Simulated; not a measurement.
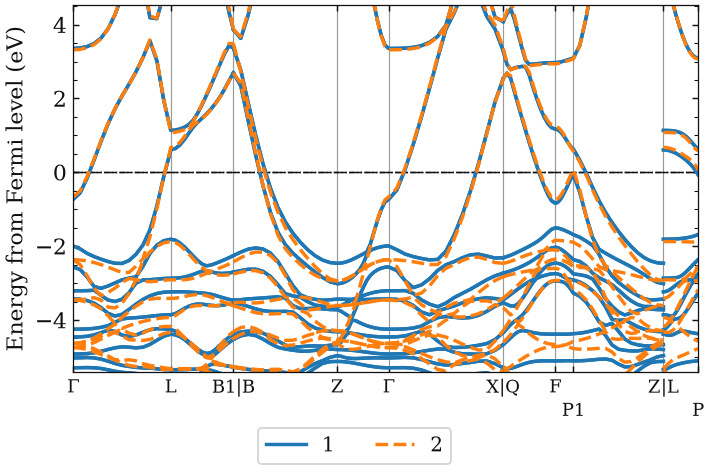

Band structures of AuAg, space group R-3m (No. 166), 2 atoms in the primitive cell (a = 2.915 Å, c = 14.192 Å (hexagonal axes)), by two methods on the same cell. Each is counted from its own Fermi level.

> Which curve is which? The methods: PBEsol+SOC, PBEsol.

1 is PBEsol+SOC; 2 is PBEsol. PBEsol+SOC gives a metal and PBEsol gives a metal. Spin-orbit coupling splits levels that are degenerate without it.

Settings. PBEsol+SOC: built-in PAW, spin-orbit coupling, no magnetisation, 11×11×11 k mesh, 420 eV cutoff, Fermi-Dirac smearing of 0.05 eV. PBEsol: built-in PAW, no spin polarisation, no spin-orbit coupling, 11×11×11 k mesh, 420 eV cutoff, Fermi-Dirac smearing of 0.05 eV.

In reduced coordinates of the cell that was run, L is (0.5, 0, 0), B1 is (0.5, 0.188, −0.188), B is (0.812, 0.5, 0.188), Z is (0.5, 0.5, 0.5), X is (0.344, 0, −0.344), Q is (0.656, 0.344, 0), F is (0.5, 0.5, 0), P1 is (0.656, 0.656, 0.188) and P is (0.812, 0.344, 0.344). The cell is at −6 GPa in PBEsol+SOC and −5 GPa in PBEsol. The PAW data sets were made with another functional. The cell comes from a database of computed structures, and whether it is the stable form of this composition wasn't checked.

Wall-clock times with 2 atoms in the input: PBEsol band structure, 12 s on 2 threads of Intel Xeon at 2.5 GHz (Skylake/Cascade Lake); PBEsol band structure with spin-orbit coupling, 58 s on 2 threads of AMD EPYC 7R43 (Zen 3). Each time covers all that its run computed. The hosts were shared, and the program was a development build.
